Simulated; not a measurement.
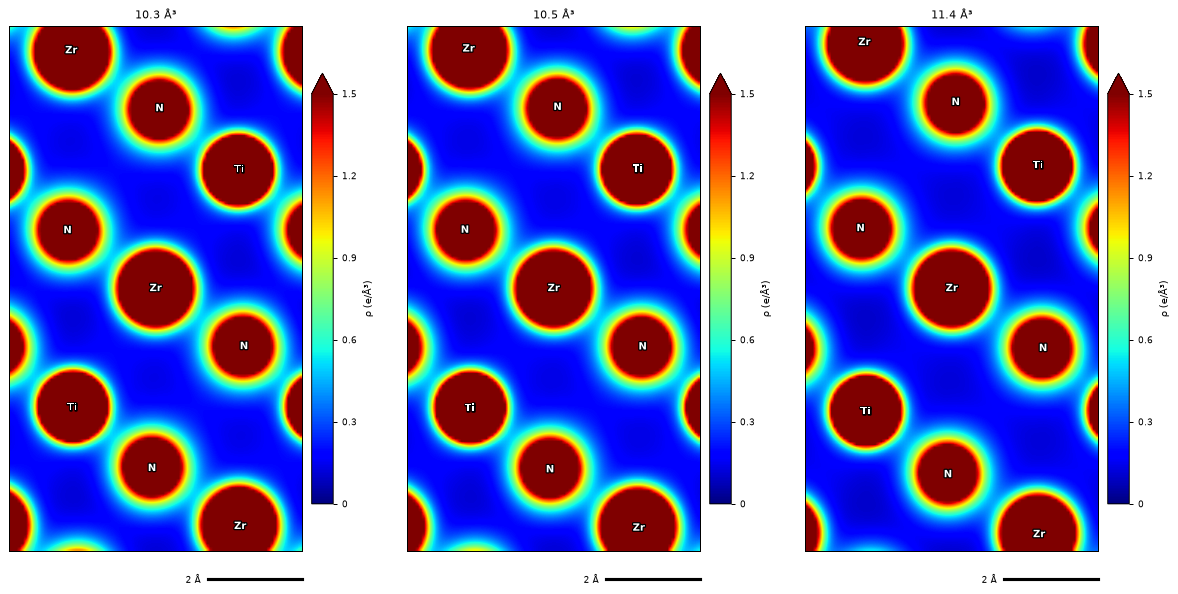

ZrTiN₂. The valence charge density (pseudo) of cells scaled evenly to different volumes (given per atom above each panel), on the (101̄) plane of each (indices in the axes of the cell below), at one length scale and on one colour scale.

A structure from a database of computed crystals, not necessarily the ambient phase.

These are results of Kohn-Sham DFT of a periodic cell, PBE, built-in PAW, not measurements.

In a PAW calculation such maps are meaningful between the atoms, not at the nuclei.

The largest cell:

```cif
data_structure
_symmetry_space_group_name_H-M 'P 1'
_symmetry_Int_Tables_number 1
_cell_length_a 3.1892
_cell_length_b 5.5027
_cell_length_c 3.1892
_cell_angle_alpha 106.845
_cell_angle_beta 60.000
_cell_angle_gamma 106.845
_cell_volume 45.68
loop_
_atom_site_label
_atom_site_type_symbol
_atom_site_fract_x
_atom_site_fract_y
_atom_site_fract_z
_atom_site_occupancy
Zr1 Zr 0.50000 0.50000 0.50000 1
Ti1 Ti 0.00000 0.00000 0.00000 1
N1 N 0.25633 0.76898 0.25633 1
N2 N 0.74367 0.23102 0.74367 1
```

| volume (Å³/atom) | Ti–N contact in the plane (Å) | ρ at its midpoint (e/Å³) | pressure (GPa) | 
| --- | --- | --- | --- |
| 10.32 | 2.124 | 0.504 | 14.7 | 
| 10.54 | 2.139 | 0.489 | 8.2 | 
| 10.98 | 2.168 | ? | ? | 
| 11.42 | 2.197 | 0.435 | −11.7 | 

Q: Estimate the missing row, and compare with the calculation.

A: Over the known rows ln ρ falls by 2.02 per Å of Ti–N distance (a least-squares line), which gives 0.461 e/Å³ at 2.168 Å; the calculation gives 0.460 e/Å³. For the pressure, a straight line in volume between the neighbouring rows gives −1.8 GPa; the calculation gives −2.8, lower because pressure rises ever faster on compression.

Run times: 4 timed runs behind this (PBE single point; inputs of 4 atoms) took 3 to 3.2 s of wall time each, on 2 threads of Arm Neoverse V2. Launch command: `dft run input.yaml --threads 2 --pin off --max-ram 5120MiB --backend cpu --events-out ev --progress --plain --runs-dir out`. The hosts were shared with other jobs. The program was a development build.
